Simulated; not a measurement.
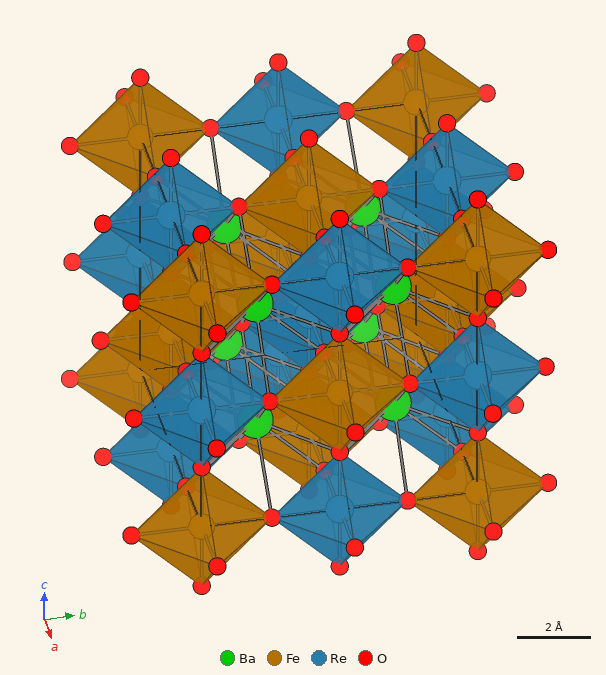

Structure drawing (polyhedral), viewed from a general direction. Thin lines show the conventional unit cell, with boundary atoms drawn in all their periodic places. Some atoms of the next cells are drawn as well.

The cell is given by a = 7.80 Å, b = 7.80 Å, c = 7.80 Å, α = 90.00°, β = 90.00°, γ = 90.00°.

The composition is Ba2FeReO6.

**Identify the Bravais lattice.**

Face-centred cubic.

**What space-group symmetry does the structure have?**

Fm-3m (No. 225), with Ba on 8c, Fe on 4a, Re on 4b and O on 24e.

**To which atoms is each O bonded?**

Four Ba, one Re and one Fe in a distorted octahedral arrangement (about 2.8 Å to Ba, 1.9 Å to Re, 2.0 Å to Fe).

**How do the bonded atoms link up through the crystal?**

The bonds build a three-dimensional framework.

The cell started as a structure listed in the Materials Project. The cell was then strained or its atoms displaced on purpose. The atoms were relaxed in a fixed cell with DFT PBE+U, scalar-relativistic, plane waves, PAW.

At this level of theory the cell isn't at rest (compressed, at 24 GPa), so its distances can differ from those at equilibrium, the more so the softer the solid.

Time and hardware: the PBE+U relaxation behind this (10 atoms in its input) took 66 s of wall time on 2 threads of Arm Neoverse V1, with a peak memory of 0.78 GiB. Launch command: `dft run input.yaml --threads 2 --pin off --max-ram 5120MiB --backend cpu --events-out ev --progress --plain --runs-dir out`. The host was shared, and the program was a development build.
